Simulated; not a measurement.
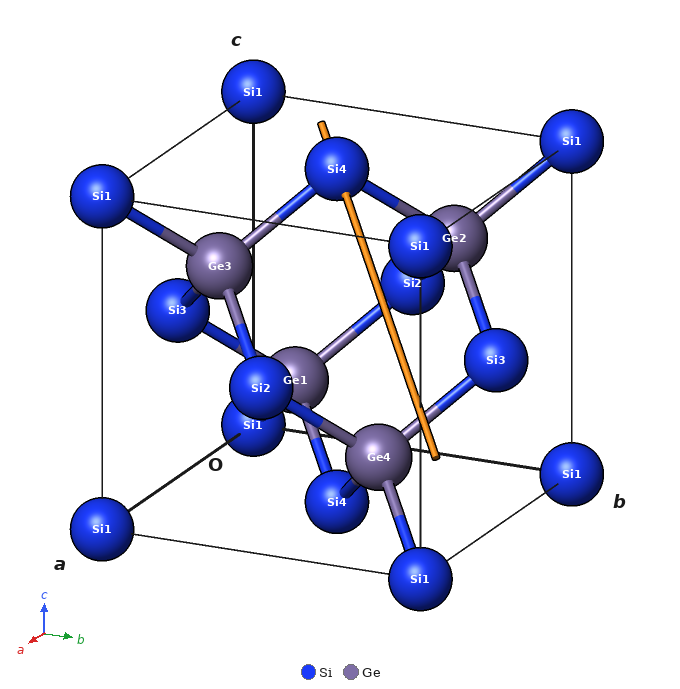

For SiGe, the input geometry of an electronic-structure calculation (not necessarily at equilibrium): the coloured rod is the axis of a symmetry operation of the crystal. All values are computed from the atomic coordinates in the standard setting (tolerance 0.002 Å).

a = 5.543 Å, b = 5.543 Å, c = 5.543 Å, α = 90.00°, β = 90.00°, γ = 90.00°.

```tsv
atom	x	y	z
Si1	0.0000	0.0000	0.0000
Ge1	0.2500	0.2500	0.2500
Si2	0.0000	0.5000	0.5000
Ge2	0.2500	0.7500	0.7500
Si3	0.5000	0.0000	0.5000
Ge3	0.7500	0.2500	0.7500
Si4	0.5000	0.5000	0.0000
Ge4	0.7500	0.7500	0.2500
```

Take the operation x, y, z → y, −z+3/2, −x+3/2.

What kind of operation is it, and where does it lie?

Answer. It is a 3-fold rotation, about the line along [−1 −1 1] through (2/3, 2/3, 5/6).

Onto which atom does it carry each atom (up to whole multiples of a, b and c)?

Answer. Si1 → Si2, Ge1 → Ge1, Si2 → Si3, Ge2 → Ge4, Si3 → Si1, Ge3 → Ge2, Si4 → Si4, Ge4 → Ge3.

Cost: the PBEsol single point behind this (2 atoms in its input) needed 3.8 s of wall time on one thread (processor not recorded). The program was a development build.
